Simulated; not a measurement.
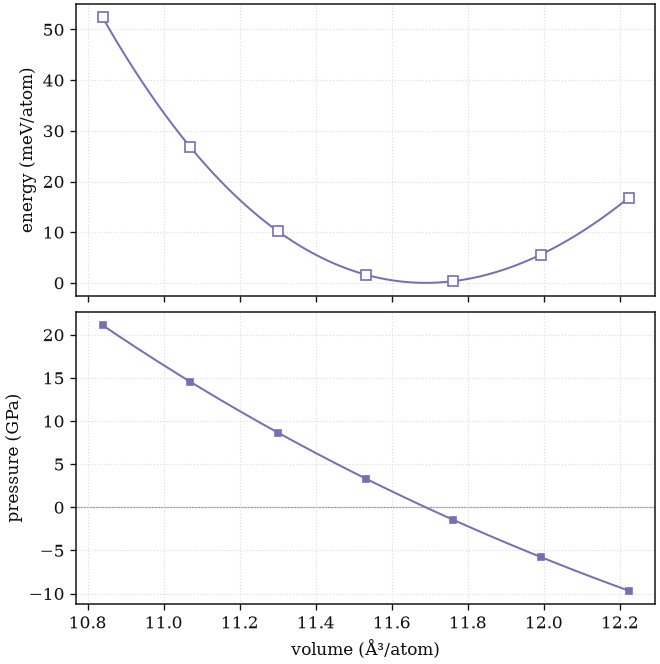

The picture above shows the energy and pressure against volume for HfO₂, space group P2_1/c (No. 14).

The given structure:
```xyz
12
Lattice="5.1180 0.0000 0.0000 0.0000 5.1857 0.0000 -0.8587 0.0000 5.2139" Properties=species:S:1:pos:R:3 pbc="T T T"
Hf    0.8021    2.3870    3.6914
Hf    3.0279    4.9798    4.1294
Hf    3.4573    2.7987    1.5224
Hf    1.2314    0.2059    1.0845
O    -0.3473    0.8733    4.4146
O     4.1773    3.4661    3.4062
O     4.6066    4.3124    0.7993
O     0.0821    1.7196    1.8076
O     1.4549    3.8473    5.1101
O     2.3751    1.2544    2.7107
O     2.8045    1.3384    0.1038
O     1.8842    3.9313    2.5032
```

Computed with an electronic-structure code: plane-wave DFT, no spin polarisation; energies at scaled volumes of the given cell, shape and fractions fixed, counted from the fit's minimum, third-order Birch-Murnaghan fit. Level: PBE.

```json
{"setting": "k mesh", "value": "5×5×5"}
{"setting": "occupations", "value": "Fermi–Dirac"}
{"setting": "smearing width", "value": "0.05 eV"}
{"setting": "potentials", "value": "JTH PAW"}
{"setting": "wave cutoff", "value": "1380 eV"}
{"setting": "density cutoff", "value": "5520 eV"}
```

How stiff is the solid, and where is its volume at rest?

Answer. A third-order Birch–Murnaghan fit gives V0 = 11.69 Å³/atom, B0 = 238 GPa and B′ = 4.3.

Read off the course of the pressure.

Answer. It falls from 21.11 GPa at volume 10.84 Å³/atom to −9.67 GPa at 12.22 Å³/atom, and changes sign near 11.69 Å³/atom.

Caveats: the atomic fractions, and in a volume scan the shape, are frozen while scaling, which makes layered, chain and framework solids too stiff.

The PBE equation of state behind this (12 atoms in its input) took 7 min of wall time on 2 threads of Arm Neoverse V1. The host was shared with other jobs. The program was a development build.
